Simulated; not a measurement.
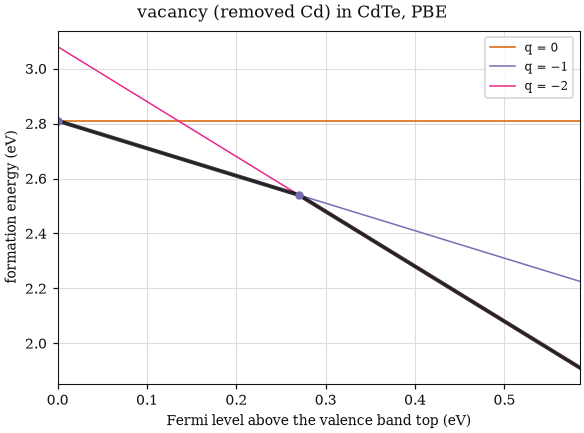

Calculation: charge states of a point defect in a periodic supercell, each relaxed, energies over the elements' standard states with the Fermi level at the host's valence band top, point-charge and potential alignment terms added, no band filling term, levels over that top; plane waves with PAW datasets; energies extrapolated to zero smearing. Level: PBE, allowed.

| setting | value |
| --- | --- |
| host atoms in supercell | 32 |
| wave cutoff | 420 eV |
| k mesh | 2×2×2 |
| occupations | Gaussian |
| smearing width | 0.01 eV |
| k shift | (0.5, 0.5, 0.5) (mesh steps) |
| start displacement | 0.05 Å |
| defect kind | vacancy |
| removed element | Cd |
| defect place | (0, 0, 0) (fraction of the host cell vector) |
| host gap | 0.584 eV |
| static dielectric xx yy zz | (12.6, 12.6, 12.6) |

Cell as given: a = 4.680 Å, b = 4.680 Å, c = 4.680 Å, α = 60.00°, β = 60.00°, γ = 60.00°; 2 atoms.

Formation energy of each charge state against the Fermi level for vacancy (removed Cd) in CdTe. The thick line follows the lowest charge state; the axis spans the host's computed gap.

The stable charge changes at 0.00 eV (0/−1) and 0.27 eV (−1/−2) above the valence band top. The lowest state is 0 at the valence band top, −2 at mid-gap and −2 at the conduction band bottom, 0.58 eV higher. With the Fermi level at mid-gap the formation energy is 2.5 eV against the elements' standard states.

Limits of the calculation: charged cell in a neutralising background; coarse k mesh; narrow smearing for a metal; potential alignment in doubt; random start near the defect, other minima possible; small supercell; starting moments lost.

Wall times: PBE single point (32 atoms), 12 s on 4 threads of Intel Xeon 6975P-C (Granite Rapids); PBE relaxation (3 runs, 31 atoms), 5.7 to 9.4 min each on 4 threads of virtual AMD Turin (Zen 5). Launch command: `dft run input.yaml --threads 4 --pin off --max-ram 10240MiB --backend cpu --events-out ev --progress --plain --runs-dir out`. The times give a sense of scale, and aren't a controlled comparison. The machines were shared, so the times are rough. The program was a development build.
